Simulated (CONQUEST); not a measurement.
# Energy of TiS2 along an even scaling of the cell

System: TiS2 (P-3m1, 6 atoms in the cell).
Method: Kohn-Sham DFT of a periodic cell, PBEsol, PseudoDojo NC PBEsol, no spin polarisation (CONQUEST 1.3).

The 7 runs differ only in the geometry, by an even scaling of the cell at fixed fractional positions. The structure derives from an entry of the Crystallography Open Database.

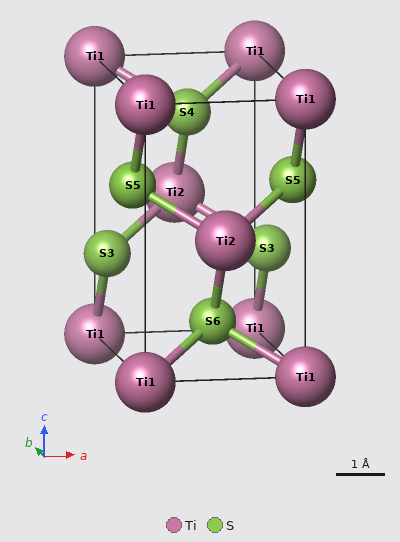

Figure 1. The structure of run 4 (ball-and-stick view of the cell of the calculation, seen slightly off an axis; atoms are numbered from 1 in the order of the input). An atom can appear more than once, as a periodic image.

## Input of run 4
```
IO.Title TiS2
IO.Coordinates coords.dat
IO.FractionalAtomicCoords T
IO.Iprint 2
IO.Iprint_init 1
General.NumberOfSpecies 2
General.PseudopotentialType hamann
AtomMove.TypeOfRun static
AtomMove.FullStress T
Grid.PointsAlongX 36
Grid.PointsAlongY 60
Grid.PointsAlongZ 64
DM.SolutionMethod diagon
Diag.MPMesh T
Diag.GammaCentred T
Diag.MPMeshX 8
Diag.MPMeshY 5
Diag.MPMeshZ 5
Diag.kT 0.00183747
minE.SCTolerance 1e-6
SC.MaxIters 100
IO.AtomChargeOutput T
%block ChemicalSpeciesLabel
1 47.880 Ti
2 32.070 S
%endblock
```

Command:
```bash
OMP_NUM_THREADS=1 Conquest
```

Lattice vectors (Å) and fractional positions of run 4:
```
   3.412000    0.000000    0.000000
   0.000000    5.695000    0.000000
   0.000000    0.000000    5.909757
Ti  0.000000  0.000000  0.000000
Ti  0.500000  0.000000  0.500000
S   0.000000  0.750000  0.333333
S   0.500000  0.750000  0.833333
S   0.000000  0.250000  0.666667
S   0.500000  0.250000  0.166667
```

Run 2 has the same physical settings and fractional positions; its lattice vectors (Å) are:
```
   3.365886    0.000000    0.000000
   0.000000    5.618031    0.000000
   0.000000    0.000000    5.829886
```

## Results, with one run withheld

| run | volume per atom (Å³) | free energy per atom, from the lowest run given (meV) | pressure (GPa) |
| --- | --- | --- | --- |
| 1 | 17.991 | 5.98 | 3.62 |
| 2 | 18.374 | ? | ? |
| 3 | 18.756 | 0.00 | −1.02 |
| 4 | 19.139 | 4.91 | −3.08 |
| 5 | 19.522 | 14.25 | −4.73 |
| 6 | 19.905 | 27.51 | −6.33 |
| 7 | 20.287 | 44.44 | −7.81 |

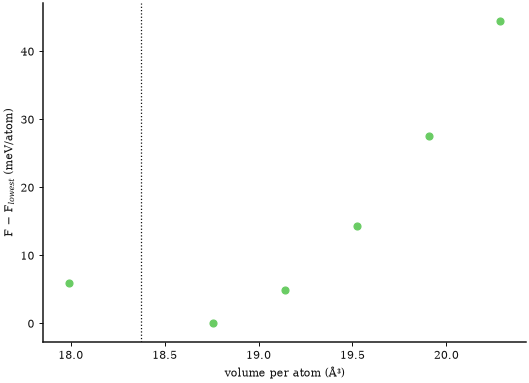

Figure 2. Free energy per atom of the runs given; the dotted line marks run 2.

What should run 2 give?

A cubic polynomial in V^(−2/3) (the Birch–Murnaghan form), fitted to the 6 runs given, misses them by at most 0.05 meV per atom. With x = V^(−2/3) − 0.13926 Å⁻², it reads F = 6.9844 − 4531.1 x + 6.7659e+05 x² + 1.2978e+06 x³ (meV per atom). At run 2 it gives 0.19 meV per atom, and the run itself gives 0.22. The slope of the fit gives a pressure −dF/dV of 1.20 GPa there, and the run prints 1.23 GPa. The fit has its minimum at 18.575 Å³ per atom, where V d²F/dV² gives 107 GPa. Cell shape and fractional positions are held, so this is the stiffness under even scaling; the relaxed bulk modulus wasn't computed and can be far lower in a crystal of layers, chains or molecules like this one.

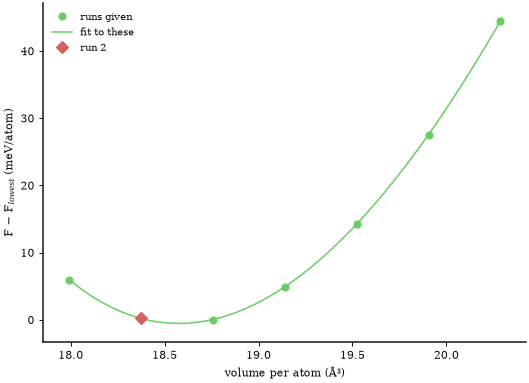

Figure 3. The fit and the withheld run.

## Some lines of the output (run 2)
```
[...]
          DFT Total Energy                 :      -162.925620145355907 Ha
          Free Energy (E-TS)               :      -162.926979688807506 Ha
          DFT Total Energy                 :      -162.924873960804632 Ha
          Free Energy (E-TS)               :      -162.926740732242735 Ha
          DFT Total Energy                 :      -162.926269685794466 Ha
          Free Energy (E-TS)               :      -162.926739227518453 Ha
          DFT Total Energy                 :      -162.926272044875049 Ha
          Free Energy (E-TS)               :      -162.926739225926980 Ha
          DFT Total Energy                 :      -162.926272201279971 Ha
          Free Energy (E-TS)               :      -162.926739422110444 Ha
          DFT Total Energy                 :      -162.926272511166843 Ha
      | Free Energy as E-TS      =      -162.926739422110444 Ha
      |* DFT total energy        =      -162.926272511166843 Ha
    force: Average pressure:      1.22604234 GPa
```

Notes: With a small basis of atomic orbitals these values can differ much from converged plane-wave results.

Run times: 7 timed runs behind this (PBEsol equation of state) needed 89 s to 1.8 min of wall time each (median 91 s), on one thread of Intel Xeon Platinum 8488C (Sapphire Rapids). The hosts were shared with other jobs, which can slow a run.
